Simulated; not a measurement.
A point defect in PtS. A set of calculations on one system.

Supercell: a = 9.88 Å, b = 9.88 Å, c = 14.09 Å, α = 110.54°, β = 110.54°, γ = 90.00°.

All numbers below come from an electronic-structure code, DFT PBE, scalar-relativistic, plane waves, PAW.

Core electrons are frozen (PAW), so the maps are meaningful between the atoms, not at the nuclei.

## 1. The defect

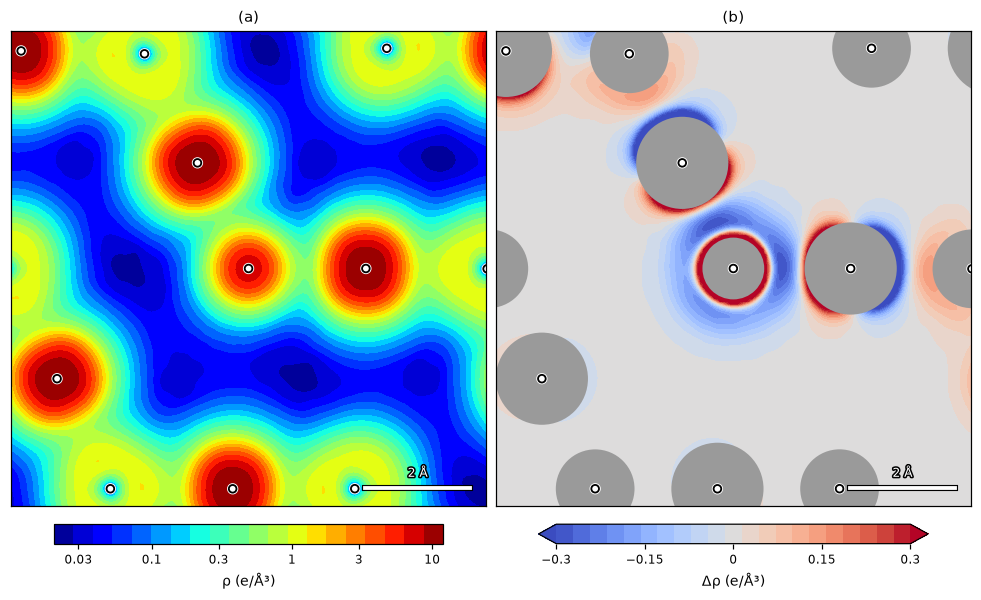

A point defect in PtS, in a 64-site supercell (relaxed): (a) valence pseudo-density and (b) its difference from the perfect crystal, on a plane through the defect site (centre) and two of its neighbours; periodic copies of the defect may show near the edges. Circles mark nuclei; grey discs cover the cores in (b).

Host space group P4_2/mmc; k mesh 1×1×1 (Γ alone, too coarse to place levels well against the band edges), Gaussian smearing of 0.05 eV; spin-polarised. The host cell comes from a database of computed structures, not from a measurement. The defect started at one place with small seeded moments; other sites and spin states weren't tried.

Question: Which defect is it: a platinum vacancy, O on a sulfur site or interstitial H?

Answer: O on a sulfur site: the site holds an atom whose density differs from that of its host twins. Counted by group, the number of valence electrons is unchanged (the map also holds any semicore shells that the PAW files keep).

## 2. States near the Fermi level

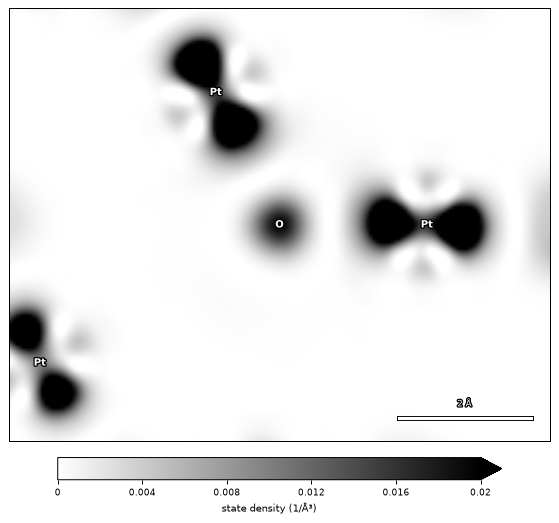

O on a sulfur site in PtS (64-site supercell, relaxed). Density of the Kohn–Sham states between +0.15 and +0.21 eV from the Fermi level (set midway between the highest filled and lowest empty level), scaled to one electron: a map on a plane through the defect site (centre) and two of its neighbours; periodic copies of the defect may show near the edges.

Question: Describe this state.

Answer: The summed density of these states is spread over much of the cell: about 15 % lies on the five atoms within 2.3 Å of the site, out of 64.
Shares are sums over atomic cells sized by the Bader volumes.
Projected on a minimal set of atomic orbitals, a measure other than the cells, its character is Pt 5d (70 %) and S 3s (25 %).
The window holds 2 spin-orbitals, empty.
The perfect supercell's gap on this k mesh is 0.5 eV (semilocal functionals narrow gaps, and a coarse mesh can miss the band edges).

## 3. Another window

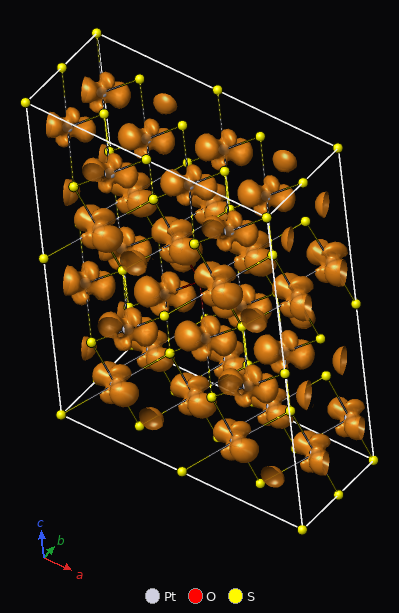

*O on a sulfur site in PtS (64-site supercell, relaxed). Density of the Kohn–Sham states between −0.22 and −0.16 eV from the Fermi level (set midway between the highest filled and lowest empty level), scaled to one electron: orange surface at 0.005 1/Å³, in the supercell (defect at the centre) seen slightly off an axis.*

Question: Describe this state.

Answer: The summed density of these states is spread over much of the cell: about 15 % lies on the five atoms within 2.3 Å of the site, out of 64. Shares are sums over atomic cells sized by the Bader volumes. Projected on a minimal set of atomic orbitals, a measure other than the cells, its character is Pt 5d (75 %), Pt 6s (15 %) and S 3p (10 %). The window holds 4 spin-orbitals, filled. The perfect supercell's gap on this k mesh is 0.5 eV (semilocal functionals narrow gaps, and a coarse mesh can miss the band edges).

## 4. Changing the charge

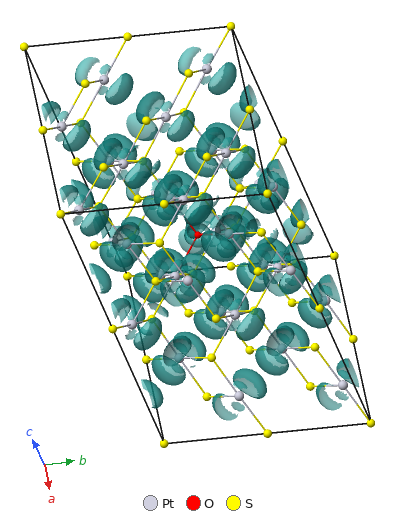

*O on a sulfur site in PtS (64-site supercell, charge +1 at the neutral defect's positions). Change of density from the neutral defect, for each electron removed, positive where density is lost: teal surfaces at +0.0015, none at −0.0015 1/Å³, in the supercell (defect at the centre) seen at an oblique angle (the regions close to the nuclei are left out). Cores are masked to 0.9 Å (Pt), 0.6 Å (O) and 0.7 Å (S).*

Host space group P4_2/mmc; k mesh 1×1×1 (Γ alone, too coarse to place levels well against the band edges), Gaussian smearing of 0.05 eV; spin-polarised; the charge is compensated by a uniform background, with no correction for the cell's size. The host cell comes from a database of computed structures, not from a measurement. The defect started at one place with small seeded moments; other sites and spin states weren't tried.

Question: Where does the charge come from or go?

Answer: The map is the change of the whole density, so it holds the host's screening as well as the carrier: under 10 % of it stands above the even share that like atoms far from the site hold, and about 10 % lies on the five atoms within 2.3 Å of the site, out of 64. Shares are sums over atomic cells sized by the Bader volumes. Neither charge state keeps a moment in this calculation; in the one with an odd electron count both spins share partly filled bands, which isn't shown to be the ground state. The charged cell has no gap at its Fermi level and the moment changes by less than the charge: the charge is exchanged largely with partly filled bands or levels, so in this small cell it isn't a clean charge state of the defect, whatever the isolated defect does.

Run times: 120 s (neutral defect), 6.9 s (perfect supercell), 120 s (state densities) and 4.5 min (charged defect), on 8 threads of Arm Neoverse V2, with other jobs on the host.
